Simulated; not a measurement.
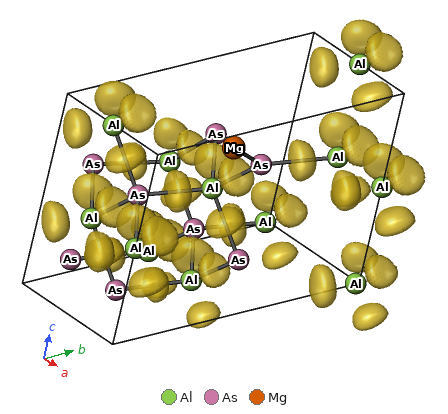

*MgAl8As8 (cell charge +2, with a compensating background) (cell with a defect). Isosurface of the ELF at 0.8 (yellow), seen slightly off an axis. Core shells and regions of very low density are left out. Sticks mark near contacts.*

The calculation used DFT PBEsol, scalar-relativistic, plane waves, PAW.

Core electrons are frozen (PAW), and the valence fields are smoothed inside the atomic spheres.

Describe the localisation domains.

The ELF exceeds this value in 32 regions between bonded Al–As atoms (shared pairs), counted in one cell of 17 atoms. Any copies at cell faces, edges or corners count once. Along the contacts the grid gives the following. Al–As (2.33 Å): the ELF peaks at about 0.95 between the atoms. Mg–Al (2.59 Å): the ELF is about 0.35 at the midpoint.

A run of the PBEsol relaxation behind this (17 atoms in its input) took 14 s of wall time on 4 threads of Intel Xeon Platinum 8581C (Emerald Rapids), with a peak memory of 1.2 GiB. The host was shared, so the time is rough. The program was a development build.
